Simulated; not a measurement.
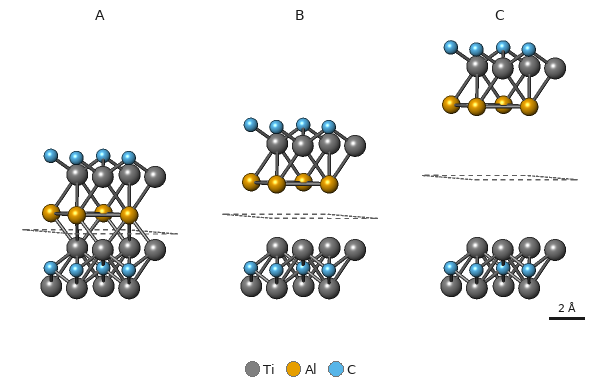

Frames of a one-coordinate scan of crystalline Ti2AlC (P6_3/mmc). A ball-and-stick model of the layers on both sides of the dashed plane, seen from the side, nearly along that plane.

All numbers below come from DFT PBEsol, scalar-relativistic, plane waves, PAW. Set-up: plane-wave cutoff 420 eV; k-point mesh 15 × 15 × 3; occupations gaussian; smearing width 0.15 eV; no spin polarisation. Energies (free energies at the smearing named) are counted from the relaxed crystal.

Question: What is being scanned?

Answer: The crystal is pulled apart rigidly along the normal of the (0 0 1) plane of the conventional cell, at a cut between a plane of Ti below and one of Al above, 2.27 Å apart. In the frames the opening is −0.30 Å (A), 1.50 Å (B), 6.00 Å (C). One cut stands in each cell, which starts 13.6 Å high; nothing is relaxed, and the dashed outline marks the cut. Their energies are 0.482 J/m², 3.085 J/m², 4.229 J/m².

Cost: 12 of the runs behind this (PBEsol single point; inputs of 8 atoms) took 7.8 to 21 s of wall time each (median 14 s), on 2 threads of Arm Neoverse V2. The hosts were shared, and the program was a development build.
